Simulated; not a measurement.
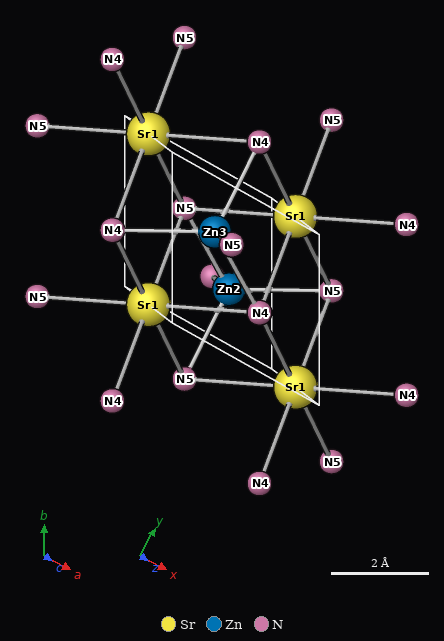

Crystalline SrZn₂N₂ (P-3m1): the cell is strained equally along x and y, with the atoms kept at their fractional coordinates. x, y and z are the Cartesian axes of the input. The picture shows the reference cell. A ball-and-stick model of the cell of the calculation, seen along the c axis, with a slight tilt.

Computed with an electronic-structure code, DFT PBE, scalar-relativistic, plane waves, PAW. (plane-wave cutoff 420 eV; k-point mesh 12 × 12 × 6; occupations gaussian; smearing width 0.05 eV; no spin polarisation). Energies (free energies at the smearing named) are counted from the cell as listed in its source, which wasn't relaxed.

Input
```yaml
crystal:
  lattice:
    - [3.5732364352, 0.0, 0.0]
    - [-1.7866182176, 3.0945135266, 0.0]
    - [0.0, 0.0, 6.278829]
  atoms:
    - { symbol: Sr, position: [0.0, 0.0, 0.5] }
    - { symbol: Zn, position: [0.6666666667, 0.3333333333, 0.129112] }
    - { symbol: Zn, position: [0.3333333333, 0.6666666667, 0.870888] }
    - { symbol: "N", position: [0.6666666667, 0.3333333333, 0.774653] }
    - { symbol: "N", position: [0.3333333333, 0.6666666667, 0.225347] }
basis:
  ecutwfc: 420
kpoints:
  mp_grid: { grid: [12, 12, 6] }
hamiltonian:
  xc: pbe
scf:
  occupations: { method: gaussian, width: 0.05 }
output:
  forces: true
  stress: true
  eigenvalues: true
```

> Give the energy at each point (the strain: −0.0200, −0.0150, −0.0100, −0.0050, 0.0000, 0.0050, 0.0100, 0.0150, 0.0175, 0.0200).

```csv
strain,E − E(ref) (meV/atom)
−0.0200,6.8
−0.0150,3.3
−0.0100,1.0
−0.0050,−0.1
0.0000,0.0
0.0050,1.1
0.0100,3.3
0.0150,6.5
0.0175,8.4
0.0200,10.6
```

The lowest computed point lies at the strain −0.005 (−0.1 meV/atom). The end points stand at 6.8 meV/atom (−0.02) and 10.6 meV/atom (0.02). The unrelaxed reference is under a pressure of −0.7 GPa, which tilts the curve. The distortion keeps the space group P-3m1. At the strain −0.02 the cell of the drawing goes a 3.573 → 3.502 Å, b 3.573 → 3.502 Å.

Timing: 10 of the runs behind this (PBE single point; inputs of 5 atoms) needed 5.1 to 6.5 s of wall time each (median 5.5 s), on one thread (processor not recorded). The program was a development build.
